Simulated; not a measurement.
Given this structure:

```xyz
8
Lattice="6.1243 0.0000 0.0000 0.0000 6.1243 0.0000 0.0000 0.0000 6.1243" Properties=species:S:1:pos:R:3 pbc="T T T"
Pb    0.0000    0.0000    0.0000
Se    3.0622    0.0000    0.0000
Pb    0.0000    3.0622    3.0622
Se    3.0622    3.0622    3.0622
Pb    3.0622    0.0000    3.0622
Se    0.0000    0.0000    3.0622
Pb    3.0622    3.0622    0.0000
Se    0.0000    3.0622    0.0000
```

### What crystal do these data define?

The formula is PbSe. The structure has Fm-3m (No. 225) symmetry and a face-centred cubic lattice. In terms of structure types, this is rock salt (NaCl type). The cell has 8 atoms, namely 4 Pb, 4 Se. The polyhedra are PbSe6 octahedra; they share corners and edges. About every Pb there are six Se in an octahedral arrangement at 3.06 Å. Se bonds to six Pb in an octahedral arrangement at 3.06 Å. The bonds build a three-dimensional framework.

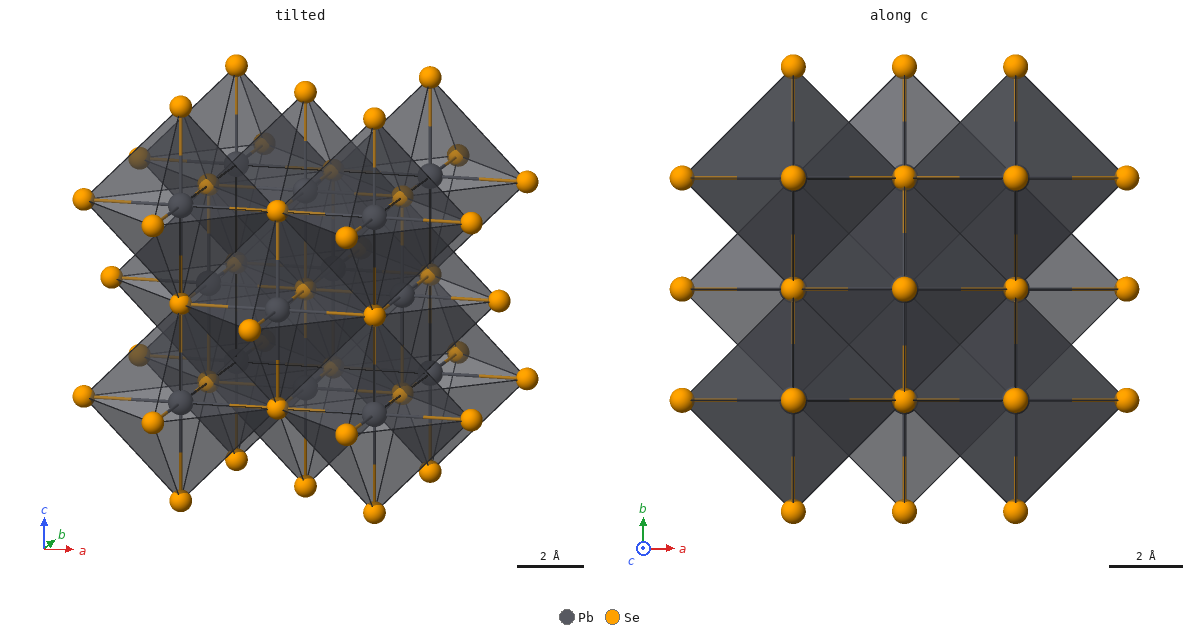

Crystal structure, polyhedral style, seen slightly off an axis and along the c axis. One conventional unit cell is framed, with atoms on its boundary repeated. A few atoms beyond the faces are included. Colours: lead dark grey, selenium orange.

It goes back to a structure as deposited in the Crystallography Open Database. Earlier steps of the study, as a rule a relaxation of our own, may have changed the cell and positions, so they can lie some per cent off the listed ones. It went into a calculation with the program.

Timing: the run behind this (2 atoms in its input) took 2.7 min on one thread of AMD EPYC 7R43 (Zen 3), with a peak memory of 0.71 GiB. Command: `dft run input.yaml --threads 1 --pin off --max-ram 2048MiB --backend cpu --events-out ev --progress --plain --runs-dir out`. The host was shared with other jobs. The program was a development build.
